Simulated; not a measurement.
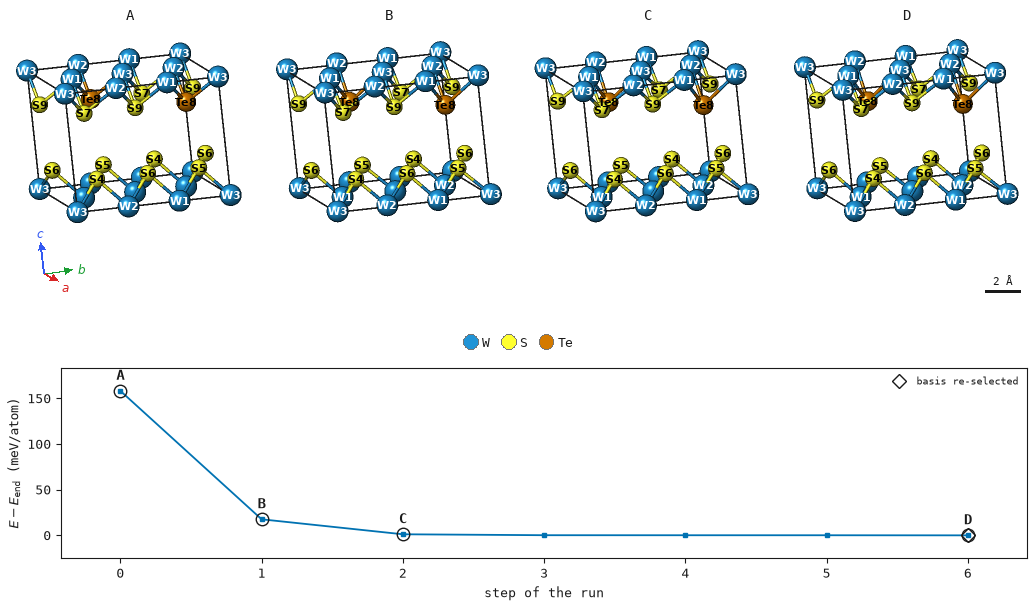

Frames of a relaxation of crystalline TeW3S5 (set up in Cm), marked on the history of the run. The picture is a ball-and-stick view of the conventional cell (2 times the calculation's cell), seen slightly off an axis. Lengths and directions refer to the drawn axes.

Case: 1 of 6 S sites taken by Te, cell and atoms relaxed.

The calculation used DFT r2SCAN, scalar-relativistic, plane waves, PAW. Settings: plane-wave cutoff 500 eV; k-point mesh 6 × 6 × 4; occupations gaussian; smearing width 0.02 eV; no spin polarisation; cell and atoms relaxed; force threshold 0.015 eV/Å; at most 60 steps.

**What happens along the run?**

The energy falls by 158 meV per atom in 5 accepted moves (6 points after the start). The largest force component goes from 7.5 to 0.012 eV/Å. Pressure: 2.49 GPa at the start and 0.01 GPa at the end. The SCF was repeated once at an unchanged geometry on a basis and grid sized afresh for the cell, which shifted the energy by 0.1 meV per atom at most. The largest move relative to the cell is that of Te8, 0.26 Å along [−1 0 −3]. By element the largest moves are Te 0.26 Å, S 0.15 Å, W 0.06 Å. Cell: a 5.622 → 5.602 Å (−0.3 %), b 9.737 → 9.702 Å (−0.4 %), c 6.964 → 7.119 Å (+2.2 %), β 105.6° → 104.7°. Volume +1.9 %. Some distances before and after: W1–Te8 2.462 → 2.720 Å, W1–S7 2.462 → 2.404 Å, W1–S5 2.463 → 2.412 Å, W1–S4 2.463 → 2.419 Å. Bond angles that change, for instance: W1–Te8–W2 82.5° → 74.5°, S7–W3–Te8 82.5° → 78.8°, W1–S5–W2 82.4° → 86.1°. The space group stays Cm (No. 8). Energy changes below include the shifts from bases selected anew. From step 0 to 1: Te8 moves most (0.20 Å), volume +0.6 %, energy −141 meV per atom. From step 1 to 2: S atoms move most (0.10 Å), energy −16.4 meV per atom. From step 2 to 6: S5 moves most (0.04 Å), volume +1.3 %, energy −1.2 meV per atom.

```json
{"step": "0", "E − E(0), meV/atom": "0.00", "largest force component, eV/Å": "7.5373", "pressure, GPa": "2.49", "volume, Å³/atom": "20.396", "note": ""}
{"step": "1", "E − E(0), meV/atom": "-140.69", "largest force component, eV/Å": "1.1512", "pressure, GPa": "-1.91", "volume, Å³/atom": "20.519", "note": ""}
{"step": "2", "E − E(0), meV/atom": "-157.09", "largest force component, eV/Å": "0.2647", "pressure, GPa": "0.76", "volume, Å³/atom": "20.535", "note": ""}
{"step": "3", "E − E(0), meV/atom": "-158.11", "largest force component, eV/Å": "0.0448", "pressure, GPa": "0.19", "volume, Å³/atom": "20.678", "note": ""}
{"step": "4", "E − E(0), meV/atom": "-158.15", "largest force component, eV/Å": "0.0274", "pressure, GPa": "0.13", "volume, Å³/atom": "20.694", "note": ""}
{"step": "5", "E − E(0), meV/atom": "-158.16", "largest force component, eV/Å": "0.0117", "pressure, GPa": "0.00", "volume, Å³/atom": "20.792", "note": ""}
{"step": "6", "E − E(0), meV/atom": "-158.27", "largest force component, eV/Å": "0.0117", "pressure, GPa": "0.01", "volume, Å³/atom": "20.792", "note": "same geometry, new basis"}
```

Limits of the set-up: without a dispersion correction the spacing of layers or molecules that only dispersion holds together is unreliable.

Timing: the r2SCAN cell relaxation behind this (9 atoms in its input) needed 5.8 min on 2 threads of Intel Xeon Platinum 8488C (Sapphire Rapids), with a peak memory of 1.1 GiB. The command was `dft run input.yaml --threads 2 --pin off --max-ram 5120MiB --backend cpu --events-out ev --progress --plain --runs-dir out`. The host was shared, and the program was a development build.
